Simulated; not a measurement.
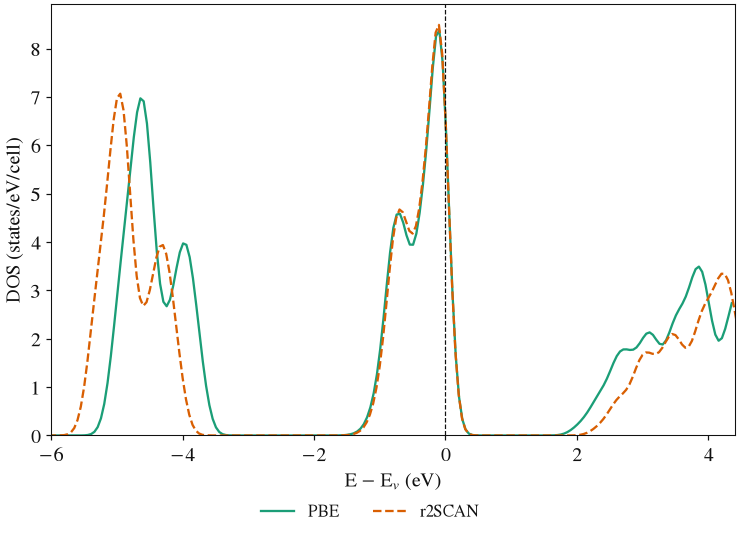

Total densities of states of Sr₂NCl, space group R-3m (No. 166), 4 atoms in the cell, hydrostatic strain +0.9%, by two methods on the same cell. The curves are built from the levels of the k mesh with Gaussians 0.3 eV wide, which also blur the band edges. Each is counted from its own valence-band top.

Q: What changes from one method to the other?

A: PBE gives a gap of 1.94 eV and r2SCAN gives a gap of 2.27 eV.

Settings. PBE: DFT, PBE, plane waves, PAW, no spin polarisation, 8×8×8 k mesh, 420 eV cutoff, Fermi-Dirac smearing of 0.02 eV. r2SCAN: DFT, r2SCAN, plane waves, PAW, no spin polarisation, 8×8×8 k mesh, 500 eV cutoff.

Wall times with 4 atoms in the input: PBE single point, 2.9 s; r2SCAN single point, 7.5 s. They ran on 4 threads of Arm Neoverse V1. This isn't a like-for-like benchmark. The hosts were shared, and the program was a development build.
